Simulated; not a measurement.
LiNbO3

```
Li Nb O
1.0
     5.67376    0.00000    0.00000
     0.00000    8.89527    0.00000
    -0.63579    0.00000   10.02521
Li Nb O
8 8 24
Direct
  0.00000 0.37100 0.75000
  0.50000 0.87100 0.75000
  0.00000 0.25661 0.25000
  0.50000 0.75661 0.25000
  0.00000 0.74339 0.75000
  0.50000 0.24339 0.75000
  0.00000 0.62900 0.25000
  0.50000 0.12900 0.25000
  0.25042 0.42662 0.48763
  0.75042 0.92662 0.48763
  0.24958 0.92662 0.01237
  0.74958 0.42662 0.01237
  0.24958 0.07338 0.51237
  0.74958 0.57338 0.51237
  0.25042 0.57338 0.98763
  0.75042 0.07338 0.98763
  0.08151 0.92152 0.60047
  0.58151 0.42152 0.60047
  0.41849 0.42152 0.89953
  0.91849 0.92152 0.89953
  0.06278 0.45499 0.11725
  0.56278 0.95499 0.11725
  0.43722 0.95499 0.38274
  0.93722 0.45499 0.38274
  0.30389 0.25037 0.37592
  0.80389 0.75037 0.37592
  0.19611 0.24963 0.62408
  0.69611 0.74963 0.62408
  0.30389 0.74963 0.87592
  0.80389 0.24963 0.87592
  0.19611 0.75037 0.12408
  0.69611 0.25037 0.12408
  0.08151 0.07848 0.10047
  0.58151 0.57848 0.10047
  0.41849 0.57848 0.39953
  0.91849 0.07848 0.39953
  0.06278 0.54501 0.61726
  0.56278 0.04501 0.61726
  0.43722 0.04501 0.88274
  0.93722 0.54501 0.88274
```

Space group C2/c; a structure from a database of computed crystals, not necessarily the ambient phase; not relaxed (largest force 0.9 eV/Å); computed pressure about −8 GPa in this cell.

Level of theory: DFT r2SCAN, scalar-relativistic, plane waves, PAW.

In a PAW calculation such maps are meaningful between the atoms, not at the nuclei.

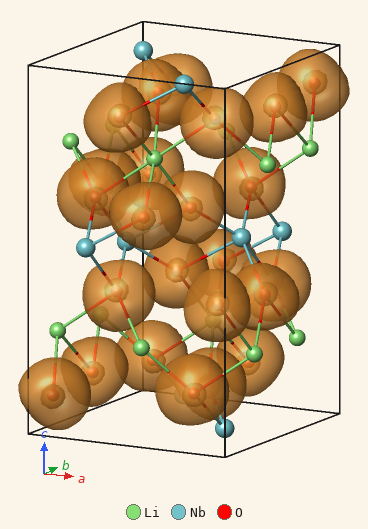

Figure 1. Isosurface of the electron localisation function at 0.65 (orange), seen slightly off an axis. Core shells and regions of very low density are left out. Sticks mark near contacts.

**What do the ELF domains correspond to?**

The surface consists of 24 regions wrapped around O (the valence shell of each), counted in one cell of 40 atoms. Any copies at cell faces, edges or corners count once. Profiles from the grid: Nb–O (1.90 Å): the ELF peaks at about 0.80 in the valence shell of O, 0.6 Å from its nucleus, and drops to about 0.30 between the two atoms; no shared electron pair shows on this line. Li–O (2.04 Å): the ELF peaks at about 0.85 in the valence shell of O, 0.6 Å from its nucleus, and falls to about 0 next to Li: a closed-shell, largely ionic contact.

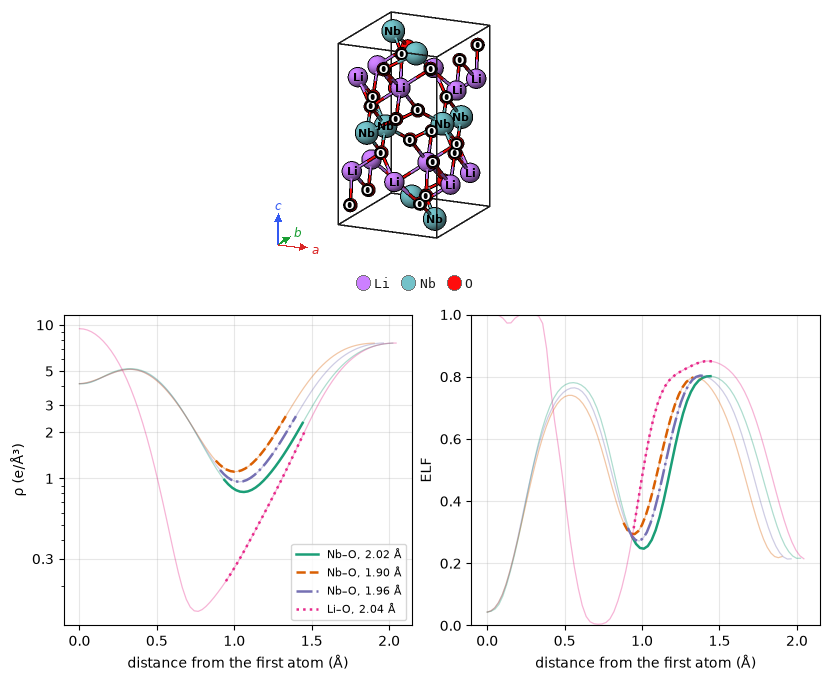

Figure 2. Valence pseudo-density and electron localisation function along straight lines between neighbouring atoms. Thin, pale parts lie inside the atomic spheres. The structure is drawn too.

**Compare the contacts.**

Nb–O (2.02 Å): ρ at the midpoint is about 0.84 e/Å³; the ELF peaks at about 0.80 in the valence shell of O, 0.6 Å from its nucleus, and drops to about 0.25 between the two atoms: no shared electron pair shows on this line.
Nb–O (1.90 Å): the density is about 1.1 e/Å³ at the midpoint; the ELF peaks at about 0.80 in the valence shell of O, 0.6 Å from its nucleus, and drops to about 0.30 between the two atoms: no shared electron pair shows on this line.
Nb–O (1.96 Å): the density is about 0.98 e/Å³ at the midpoint; the ELF peaks at about 0.80 in the valence shell of O, 0.6 Å from its nucleus, and drops to about 0.25 between the two atoms: no shared electron pair shows on this line.
Li–O (2.04 Å): ρ is about 0.29 e/Å³ halfway; the ELF peaks at about 0.85 in the valence shell of O, 0.6 Å from its nucleus, and falls to about 0 next to Li: an ionic contact with no shared pair.

**Metal or insulator at this level of theory?**

It is gapped, with a Kohn–Sham gap of 3.9 eV on the k-point mesh, an upper bound to the gap of this method.

The r2SCAN single point behind this (20 atoms in its input) took 76 s of wall time on 4 threads of Intel Xeon at 2.5 GHz (Skylake/Cascade Lake), with a peak memory of 2 GiB. Launch command: `dft run input.yaml --threads 4 --pin off --max-ram 10240MiB --backend cpu --events-out ev --progress --plain --runs-dir out`. The host was shared, and the program was a development build.
